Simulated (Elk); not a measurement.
The coordinates of a crystal:

```
La Mg
1.0
     7.49300    0.00000    0.00000
     0.00000    7.49300    0.00000
     0.00000    0.00000    7.49300
La Mg
4 12
Direct
  0.00000 0.00000 0.00000
  0.00000 0.50000 0.50000
  0.50000 0.00000 0.50000
  0.50000 0.50000 0.00000
  0.50000 0.00000 0.00000
  0.25000 0.75000 0.75000
  0.25000 0.25000 0.75000
  0.50000 0.50000 0.50000
  0.25000 0.25000 0.25000
  0.25000 0.75000 0.25000
  0.00000 0.00000 0.50000
  0.75000 0.75000 0.25000
  0.75000 0.25000 0.25000
  0.00000 0.50000 0.00000
  0.75000 0.25000 0.75000
  0.75000 0.75000 0.75000
```

Q: Describe what this structure looks like.

A: Formula: LaMg$_{3}$. The symmetry is that of Fm-3m (No. 225), on a face-centred cubic lattice. Type of structure: D0₃ (BiF₃ or Fe₃Al type). Content of the cell: 4 La, 12 Mg (Z = 4). The La atoms are each bonded to eight Mg in a cubic arrangement at 3.24 Å. Mg takes two kinds of site: 4b with eight Mg in a cubic arrangement at 3.24 Å; 8c with four La and four Mg in a cubic arrangement (3.24 Å to La, 3.24 Å to Mg). The bonds build a three-dimensional framework.

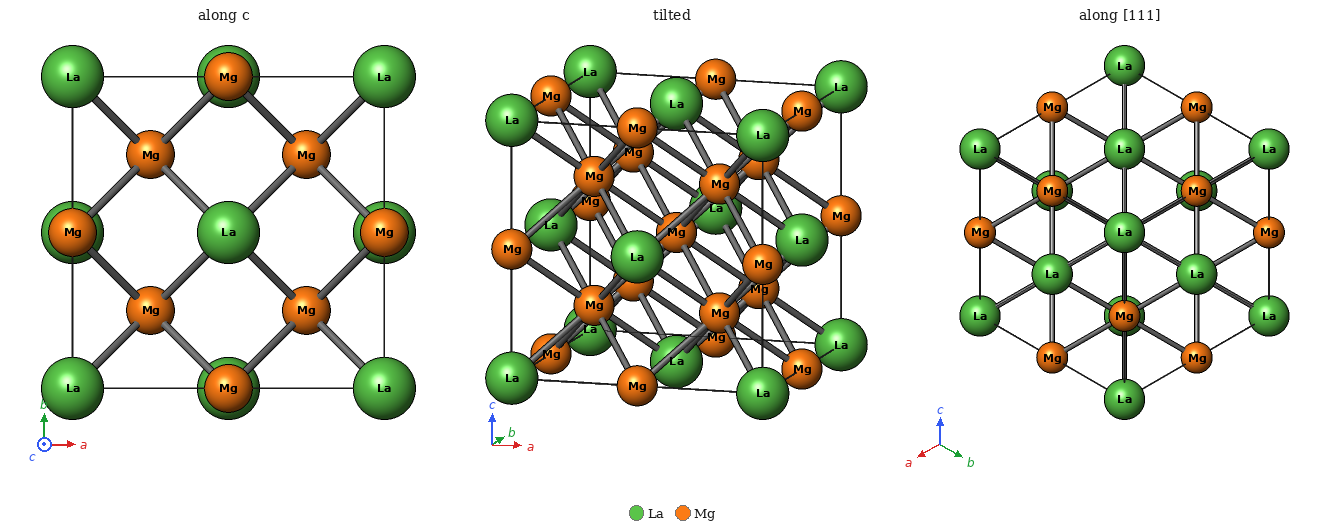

This ball-and-stick model is shown along the c axis, slightly off an axis and along [111]. The wireframe shows the conventional unit cell. Colours: lanthanum green, magnesium orange.

The initial geometry was a structure as deposited in the Crystallography Open Database. Earlier steps of the study may have refined or changed the cell and positions. An electronic-structure calculation with Elk was run on it.

The Elk run behind this (4 atoms in its input) took 2.3 min of wall time on one thread of Intel Xeon Platinum 8375C (Ice Lake). Command: `OMP_NUM_THREADS=1 elk`. The host was shared, so the time is rough.
